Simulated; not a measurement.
## Single-point calculation, with input and output: Zr15CuO32 (part 3 of 3)

The same run, continued: Zr15CuO32 (defect cell, 48 atoms in the cell); DFT PBE, scalar-relativistic, plane waves, PAW, spin-polarised; cutoff 420 eV, 2×2×2 k-mesh, Gaussian smearing of 0.05 eV, collinear spins. The structure derives from an entry of the Crystallography Open Database.

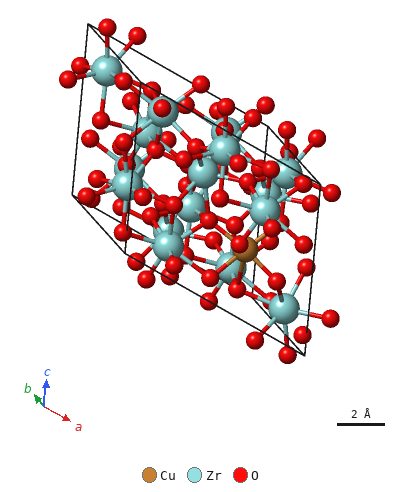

**Figure 1.** The input geometry (ball-and-stick view of the cell of the calculation, seen slightly off an axis; bonded neighbours outside the cell are drawn too). An atom can appear more than once, as a periodic image.

Output, continued
```
  k-point 2 ↑: bands = ["-102.4267", "-59.9400", "-59.8270", "-59.4692", "-36.7182", "-36.6880", "-36.6757", "-36.6537", "-36.6349", "-36.6049", "-36.5966", "-36.5874", "-36.5769", "-36.5614", "-36.5559", "-36.5428", "-36.5111", "-36.4912", "-36.4721", "-15.2182", "-15.1789", "-15.1598", "-15.1544", "-15.1488", "-15.1339", "-15.1196", "-15.1012", "-15.0826", "-15.0622", "-15.0450", "-15.0339", "-15.0024", "-14.9474", "-14.9289", "-14.8970", "-14.8393", "-14.8215", "-14.8167", "-14.7864", "-14.7722",
      "-14.7553", "-14.7511", "-14.7443", "-14.7242", "-14.7071", "-14.6953", "-14.6809", "-14.6615", "-14.6532", "-14.6484", "-14.6364", "-14.6271", "-14.6158", "-14.6053", "-14.5952", "-14.5883", "-14.5837", "-14.5624", "-14.5586", "-14.5504", "-14.5295", "-14.5112", "-14.5091", "-14.4701", "-6.5296", "-6.3243", "-6.1076", "-6.0418", "-5.7967", "-5.7894", "-5.7063", "-5.6734", "-5.6496", "-5.6320", "-5.5728", "-5.5253", "-5.5087", "-5.4523", "-5.4053", "-5.3475",
      "-5.2711", "-5.2356", "-5.1149", "-5.0354", "-4.9920", "-4.9764", "-4.9421", "-4.9049", "-4.8611", "-4.8450", "-4.8118", "-4.7676", "-4.7629", "-4.7531", "-4.6461", "-4.6124", "5.7533", "5.9910", "6.1295", "6.1822", "6.2074", "6.2697", "6.3149", "6.3350", "6.3882", "6.4193", "6.4743", "6.5180", "6.5419", "6.6042", "6.6747", "6.7137", "6.7378", "6.8104", "6.8393", "6.8671", "6.9431", "7.0106", "7.1032", "7.1479",
      "7.1706", "7.2366", "7.2947", "7.3428", "7.3811", "7.4591", "7.5088", "7.5470", "7.5987", "7.6558", "7.6694", "7.7309", "7.7577", "7.8464", "7.9229", "7.9574", "8.0200", "8.1316", "8.1831", "8.2561", "8.3376", "8.4016", "8.4215", "8.4443", "8.4832", "8.5530", "8.6297", "8.6723", "8.7336", "8.7995", "8.8169", "8.8507", "8.9083", "8.9300", "8.9879", "9.0707", "9.1018", "9.1546", "9.1960", "9.2423",
      "9.3199", "9.3443", "9.3577", "9.3986", "9.4516", "9.4591", "9.4990", "9.5269", "9.5514", "9.5622", "9.6147", "9.6330", "9.6896", "9.7396", "9.7575", "9.8602", "9.8790", "9.9392", "9.9942", "10.0484", "10.1044", "10.1317", "10.2185", "10.2715", "10.3080", "10.3104", "10.3825", "10.3991", "10.4776", "10.5077", "10.5257", "10.5722", "10.6198", "10.6868", "10.7089", "10.7630", "11.3414", "14.9538", "14.9691", "15.1608",
      "15.2135", "15.2540", "15.2666", "15.3784", "15.4185", "15.5342", "15.6254", "15.6942", "15.7049", "15.7147", "15.7706", "15.8402", "15.8903", "15.9411", "16.0564", "16.0728", "16.1301", "16.1633", "16.2206", "16.2658", "16.3338", "16.3482", "16.4181", "16.4692", "16.4882", "16.5359", "16.5842", "16.8268", "16.8716", "16.9977", "17.0633", "17.1250", "17.1716", "17.1936", "17.2129", "17.3185", "17.3664", "17.4945", "17.5154", "17.5775",
      "17.8149", "17.9092", "17.9636", "18.1013", "18.2069"]
  k-point 7 ↓: bands = ["-101.9857", "-59.5838", "-59.4988", "-58.8640", "-36.7181", "-36.6871", "-36.6749", "-36.6584", "-36.6359", "-36.6050", "-36.5962", "-36.5892", "-36.5759", "-36.5620", "-36.5576", "-36.5402", "-36.5116", "-36.4914", "-36.4714", "-15.2540", "-15.2206", "-15.2045", "-15.1806", "-15.1046", "-15.0817", "-15.0779", "-15.0660", "-15.0439", "-15.0423", "-15.0335", "-15.0022", "-14.9834", "-14.9527", "-14.9253", "-14.9007", "-14.8771", "-14.8644", "-14.8511", "-14.8365", "-14.8235",
      "-14.8126", "-14.7384", "-14.7290", "-14.7189", "-14.6967", "-14.6793", "-14.6644", "-14.6475", "-14.6381", "-14.6306", "-14.6228", "-14.6171", "-14.6015", "-14.5921", "-14.5877", "-14.5836", "-14.5728", "-14.5672", "-14.5619", "-14.5543", "-14.5458", "-14.5134", "-14.5098", "-14.4920", "-6.3016", "-6.0900", "-6.0156", "-5.9795", "-5.9259", "-5.9069", "-5.8726", "-5.8474", "-5.7512", "-5.5865", "-5.5743", "-5.5162", "-5.4813", "-5.4277", "-5.3520", "-5.2821",
      "-5.2186", "-5.0629", "-5.0171", "-4.9636", "-4.9350", "-4.9237", "-4.8945", "-4.8687", "-4.8369", "-4.8163", "-4.7904", "-4.7664", "-4.7215", "-4.6933", "-4.6158", "-4.5266", "5.7802", "6.0476", "6.1236", "6.1910", "6.2248", "6.2889", "6.3669", "6.4748", "6.5175", "6.5871", "6.6524", "6.6718", "6.6825", "6.7903", "6.8202", "6.8517", "6.9120", "6.9378", "6.9581", "7.0057", "7.0436", "7.0490", "7.0945", "7.1054",
      "7.1157", "7.1377", "7.1759", "7.2125", "7.2445", "7.2882", "7.3482", "7.4133", "7.5340", "7.6084", "7.7170", "7.7405", "7.8055", "7.9117", "8.0873", "8.1288", "8.1773", "8.1806", "8.2516", "8.2730", "8.3154", "8.4045", "8.4222", "8.4507", "8.5528", "8.5837", "8.5914", "8.6341", "8.7104", "8.7744", "8.8025", "8.8771", "8.8860", "8.8968", "8.9628", "8.9995", "9.0281", "9.0809", "9.1043", "9.1602",
      "9.2396", "9.2540", "9.3043", "9.4031", "9.4263", "9.4678", "9.5325", "9.5456", "9.5965", "9.6105", "9.6513", "9.6745", "9.7036", "9.8877", "9.9821", "10.0333", "10.0831", "10.1168", "10.1427", "10.1594", "10.1965", "10.2057", "10.2376", "10.3007", "10.3404", "10.4448", "10.5123", "10.5370", "10.5831", "10.6060", "10.6424", "10.6946", "10.7614", "10.7987", "10.8757", "11.3243", "11.5084", "14.8935", "14.9897", "15.0838",
      "15.1403", "15.1804", "15.2433", "15.3584", "15.4170", "15.4594", "15.5281", "15.5622", "15.6257", "15.7233", "15.8900", "15.9251", "15.9493", "15.9966", "16.0339", "16.0589", "16.1478", "16.1731", "16.2478", "16.2835", "16.2901", "16.3659", "16.3967", "16.4535", "16.5120", "16.6438", "16.6768", "16.8758", "16.9346", "17.0108", "17.0941", "17.1267", "17.1901", "17.2668", "17.3478", "17.3933", "17.3992", "17.4885", "17.5045", "17.5510",
      "17.6400", "17.7121", "17.8932", "18.0407", "18.0774"]
--- Löwdin populations: 48 sites ---
  site symbol       q [e]    m [muB]
     0     Cu     17.6305     0.2923
     1     Zr     10.5537    -0.0040
     2     Zr     10.5682    -0.0006
     3     Zr     10.5575     0.0001
     4     Zr     10.5583    -0.0012
     5     Zr     10.5527     0.0001
     6     Zr     10.5740    -0.0020
     7     Zr     10.5488     0.0003
     8     Zr     10.5581     0.0010
     9     Zr     10.5601    -0.0020
    10     Zr     10.5561    -0.0021
    11     Zr     10.5627    -0.0011
    12     Zr     10.5390    -0.0012
    13     Zr     10.5593    -0.0108
    14     Zr     10.5602    -0.0004
    15     Zr     10.5607    -0.0005
    16      O      6.6819     0.0211
    17      O      6.6456     0.0953
    18      O      6.6635     0.0075
    19      O      6.6580     0.0026
    20      O      6.6842     0.0069
    21      O      6.6675     0.0015
    22      O      6.6531     0.0019
    23      O      6.6772     0.0036
    24      O      6.6632    -0.0060
    25      O      6.6652     0.0095
    26      O      6.6662     0.0115
    27      O      6.7036     0.0315
    28      O      6.6511     0.3471
    29      O      6.6548     0.0019
    30      O      6.6745     0.0017
    31      O      6.6812     0.0013
    32      O      6.6711     0.0719
    33      O      6.6792     0.0018
    34      O      6.6704     0.0006
    35      O      6.6566     0.0008
    36      O      6.6866     0.0462
    37      O      6.6678     0.0041
    38      O      6.6739     0.0097
    39      O      6.6700     0.0009
    40      O      6.6661     0.0017
    41      O      6.6235     0.0062
    42      O      6.6581     0.0003
    43      O      6.6638    -0.0001
    44      O      6.6599     0.0405
    45      O      6.6570     0.0030
    46      O      6.6777     0.0008
    47      O      6.6684     0.0013
  spilling = 0.004243 (of n_electrons = 391.000000)
--- Bader charges: 48 sites ---
  site symbol  charge [e]  shift [e]    m [muB]
     0     Cu      1.3477     0.0066     0.3374
     1     Zr      2.6030     0.0001    -0.0017
     2     Zr      2.5959     0.0002    -0.0001
     3     Zr      2.6031     0.0001     0.0000
     4     Zr      2.5961     0.0001    -0.0003
     5     Zr      2.6085     0.0001     0.0007
     6     Zr      2.5927     0.0002     0.0025
     7     Zr      2.5989     0.0002     0.0008
     8     Zr      2.6005     0.0000     0.0010
     9     Zr      2.5962     0.0002    -0.0001
    10     Zr      2.5985     0.0001    -0.0007
    11     Zr      2.5918     0.0002    -0.0008
    12     Zr      2.6068     0.0001     0.0000
    13     Zr      2.6002     0.0002    -0.0057
    14     Zr      2.5936     0.0002     0.0000
    15     Zr      2.5947     0.0003    -0.0002
    16      O     -1.1058     0.0018     0.0162
    17      O     -1.2459     0.0002     0.0922
    18      O     -1.2831     0.0003     0.0071
    19      O     -1.2828     0.0004     0.0025
    20      O     -1.2874     0.0001     0.0071
    21      O     -1.2873     0.0004     0.0009
    22      O     -1.2776     0.0004     0.0016
    23      O     -1.2853     0.0002     0.0038
    24      O     -1.2704     0.0003    -0.0056
    25      O     -1.2820     0.0003     0.0090
    26      O     -1.2822     0.0003     0.0104
    27      O     -1.0895     0.0017     0.0278
    28      O     -1.0982     0.0010     0.3149
    29      O     -1.2775     0.0005     0.0016
    30      O     -1.2933     0.0003     0.0017
    31      O     -1.2983     0.0002     0.0012
    32      O     -1.2320     0.0000     0.0702
    33      O     -1.3011     0.0002     0.0013
    34      O     -1.3068     0.0002     0.0007
    35      O     -1.2942     0.0001     0.0004
    36      O     -1.1459     0.0008     0.0403
    37      O     -1.3003     0.0002     0.0038
    38      O     -1.3028     0.0002     0.0087
    39      O     -1.3044     0.0002     0.0010
    40      O     -1.3078     0.0002     0.0014
    41      O     -1.2412     0.0006     0.0062
    42      O     -1.2977     0.0002     0.0003
    43      O     -1.2963     0.0002     0.0001
    44      O     -1.1495     0.0011     0.0356
    45      O     -1.2892     0.0002     0.0032
    46      O     -1.3125     0.0002     0.0004
    47      O     -1.2997     0.0002     0.0013
  estimated error of the sums over rays = 5.3e-4 e
```

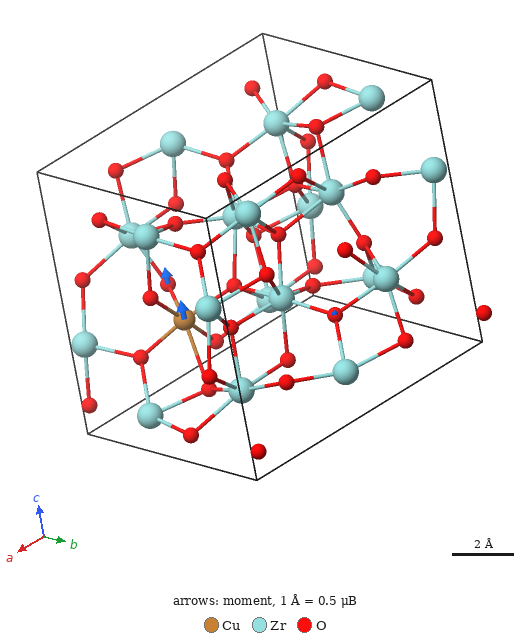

**Figure 2.** Magnetic moments of the sites as blue arrows (ball-and-stick view of the cell of the calculation, seen at an oblique angle); small moments hardly show. The run is collinear, so the axis drawn is arbitrary. Site moments: Cu1 (0.33 μB); O29 (0.29 μB); O18 (0.08 μB); O33 (0.06 μB). They are counted near the atoms and needn't add up to the moment of the cell. Atoms are counted from 1 in the order of the input.

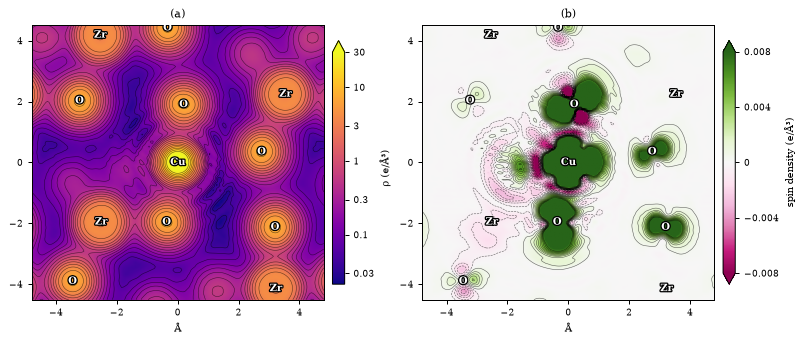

**Figure 3.** (a) valence electron density; (b) spin density on the (101̄) plane of the calculation cell. Atoms in the plane: Cu, Zr and O. Cu–O (1.92 Å): ρ at the midpoint is about 0.63 e/Å³. Zr–O (2.02 Å): ρ is about 0.84 e/Å³ halfway. Cu–O (1.99 Å): ρ at the midpoint is about 0.5 e/Å³. Zr–O (2.05 Å): the density is about 0.79 e/Å³ at the midpoint. Zr–O (2.16 Å): the density is about 0.59 e/Å³ at the midpoint. Away from the nuclei the density in this plane falls to 0.02 e/Å³ at its lowest. The spin density sits on Cu: +0.3 μB in one cell of 48 atoms. The cell of the calculation (48 atoms) carries 1.0 μB net. Core electrons are frozen (PAW), so the fields are smoothed inside the atomic spheres.

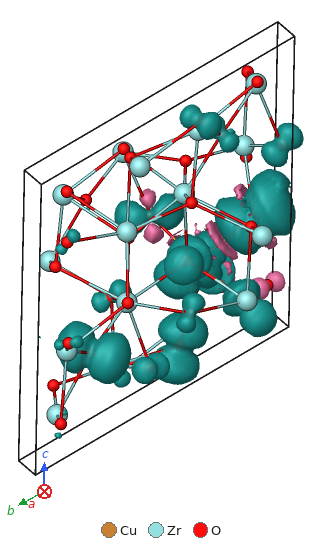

**Figure 4.** Isosurfaces of the spin density at +0.006 (teal) and −0.006 e/Å³ (pink), seen at an oblique angle. Sticks mark near contacts. The outline is the calculation cell. The spin density sits on Cu: +0.3 μB in one cell of 48 atoms. The cell of the calculation (48 atoms) carries 1.0 μB net.

Results in brief

| quantity | value |
| --- | --- |
| outcome | converged |
| electrons treated | 391 |
| free energy | −87613.3129 eV |
| Fermi energy | 11.130 eV |
| gap on the k-point mesh | 0.34 eV |
| net moment of the cell | 1.00 μB |
| integrated absolute moment | 1.16 μB |
| largest force (length of the vector) | 0.058 eV/Å |
| hardware | 4 threads of AMD EPYC (Zen 5), 32 GiB of memory available, shared host |
| wall time | 87 s (CPU time 5.7 min) |
| peak memory | 3.7 GiB |

Notes

Semilocal DFT without U tends to delocalise the d electrons of such compounds and to underestimate the gap.
